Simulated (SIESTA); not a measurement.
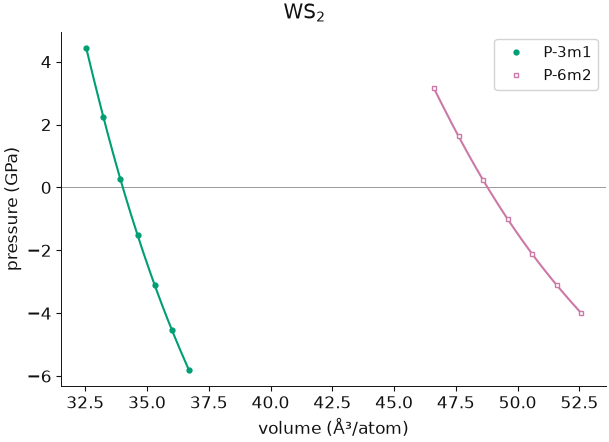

The picture above shows the pressure against volume, with one curve for each structure, for WS₂.

How it was computed, with SIESTA 5.4.2: DFT in numerical atomic orbitals with pseudopotentials, no spin polarisation; energies at scaled volumes of the given cell, shape and fractions fixed, counted from the fit's minimum, third-order Birch-Murnaghan fit. Level: LDA.

occupations Fermi–Dirac; smearing width 0.05 eV; potentials PseudoDojo 0.4 standard, converted to PSML, two zetas on semicore shells.

Settings that differ: P-3m1: k mesh 8×8×2; P-6m2: k mesh 10×10×2.

**Order the curves by fitted equilibrium volume, smallest first.**

P-3m1 34.021, P-6m2 48.781 Å³/atom.

**Order the curves by fitted bulk modulus, smallest first.**

P-6m2 62.9, P-3m1 90.6 GPa.

**For P-3m1: how does the pressure vary with volume?**

It falls from 4.44 GPa at volume 32.54 Å³/atom to −5.80 GPa at 36.69 Å³/atom, and changes sign near 34.03 Å³/atom.

**For P-6m2: what does the pressure do across the range?**

It falls from 3.15 GPa at volume 46.62 Å³/atom to −3.99 GPa at 52.57 Å³/atom, and changes sign near 48.79 Å³/atom.

Keep in mind: mulliken charges mean little with such far-reaching orbitals; short basis over semicore shells; the atomic fractions, and in a volume scan the shape, are frozen while scaling, which makes layered, chain and framework solids too stiff.

Of two timed runs behind this (LDA equation of state; inputs of 3 to 6 atoms), the shorter took 4.9 min of wall time and the longer 9.2 min, on one thread of Arm Neoverse V1 or Intel Xeon Platinum 8375C (Ice Lake). The hosts were shared, so the times are rough.
